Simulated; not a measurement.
System: Cu.

```
Cu
1.0
     2.57258    0.00000    0.00000
     0.00000    8.39546    0.00000
     0.00000    0.00000    2.22130
Cu
4
Direct
  0.00000 0.86613 0.75000
  0.50000 0.36613 0.75000
  0.00000 0.13387 0.25000
  0.50000 0.63387 0.25000
```

Space group Cmcm; a cell that goes back to a database of computed crystals (as listed there, or changed since), not necessarily the ambient phase; computed pressure about 7 GPa in this cell; computed without spin polarisation.

Level of theory: DFT r2SCAN, scalar-relativistic, plane waves, PAW.

> What can the converged valence pseudo-density and electron localisation function tell about the bonding?

Cu–Cu (2.22 Å): ρ is about 0.43 e/Å³ halfway; the ELF is about 0.20 at the midpoint; no localised pair shows between them.

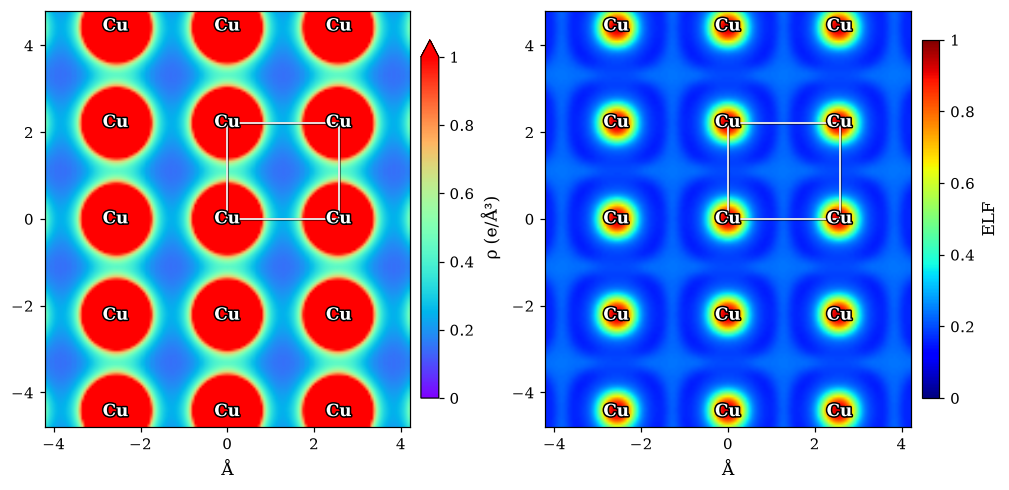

Computed valence pseudo-density and electron localisation function on the (010) plane of the conventional cell, in this order. 

In a PAW calculation such maps are meaningful between the atoms, not at the nuclei.

A run of the r2SCAN single point behind this (2 atoms in its input) took 4.5 min on one thread of Intel Xeon at 2.5 GHz (Skylake/Cascade Lake), with a peak memory of 1.1 GiB. The host was shared, so the time is rough. The program was a development build.
